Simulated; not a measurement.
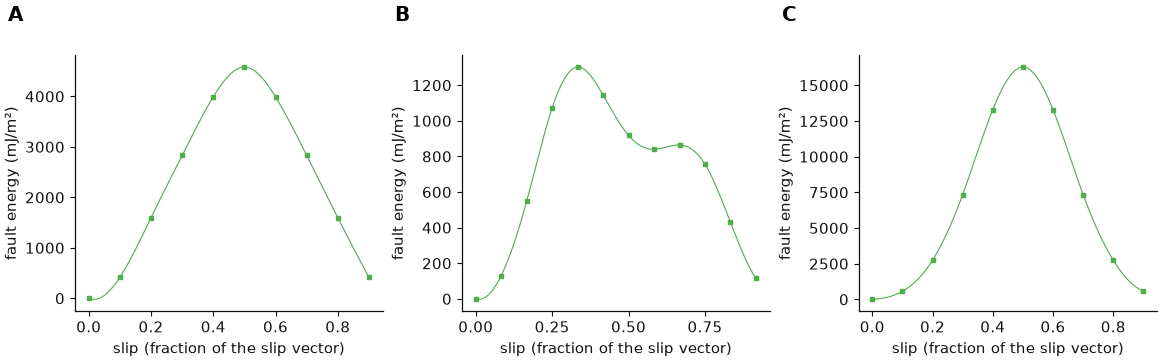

Each panel shows the fault energy against slip for one of these solids: SnO₂, P4_2/mnm (No. 136), 12.6 Å³/atom; TaSi₂, P6_222 (No. 180), 14.7 Å³/atom; ZnS, F-43m (No. 216), 19.8 Å³/atom.

Calculation: rigid slide of a crystal across a plane by tilting cell vector c, one fault a cell, unrelaxed, by plane-wave density functional theory with PAW datasets, free energies less that of the undisturbed cell, pressure positive in compression; scalar-relativistic. Level: PBE, no spin polarisation.

**Match the panels to the solids.**

A is TaSi₂ (fault energy from 0.0 mJ/m² to 4581.8 mJ/m²); B is ZnS (fault energy from 0.0 mJ/m² to 1302.0 mJ/m²); C is SnO₂ (fault energy from 0.0 mJ/m² to 16280.6 mJ/m²).

For SnO₂, limits of the calculation: atoms far too close at some points of the scan; odd k mesh can miss points on the zone edge.

For TaSi₂, limits of the calculation: atoms far too close at some points of the scan.

For ZnS, limits of the calculation: odd k mesh can miss points on the zone edge; reference crystal is not relaxed.

Time and hardware: 24 of the runs behind this (PBE single point; inputs of 6 to 18 atoms) needed 4.8 to 55 s of wall time each (median 11 s), on 2 threads of various AMD EPYC and Intel Xeon processors. The hosts were shared, and the program was a development build.
